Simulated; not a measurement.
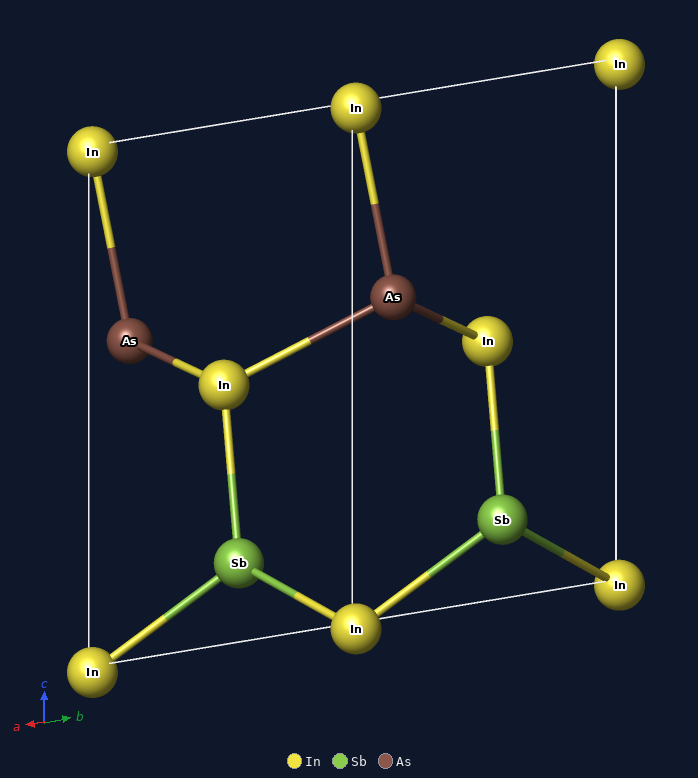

This ball-and-stick model is shown along [110]. One conventional unit cell is framed, with atoms on its boundary repeated.

The lattice constants are a = 7.93 Å, b = 4.72 Å, c = 8.20 Å, α = 90.00°, β = 107.95°, γ = 90.00°.

A stick is drawn for As–In up to 3.39 Å, In–Sb up to 3.50 Å (cut-off distances).

The composition is In$_{2}$SbAs.

Q: Identify the Bravais lattice.

A: Base-centred monoclinic.

Q: Describe the environment of the As atoms.

A: Each As has four In in a distorted tetrahedral arrangement at about 2.7 to 2.9 Å.

Q: What are the neighbours of Sb?

A: Four In in a distorted tetrahedral arrangement at about 2.7 to 3.4 Å.

Q: Describe the connectivity.

A: The bonds build a three-dimensional framework.

The model was built from a structure listed in the Materials Project. The cell was then strained or its atoms displaced on purpose. It was set up as input for a calculation with the program.

Run time: the PBEsol single point behind this (4 atoms in its input) lasted 11 s of wall time on one thread (processor not recorded). The program was a development build.
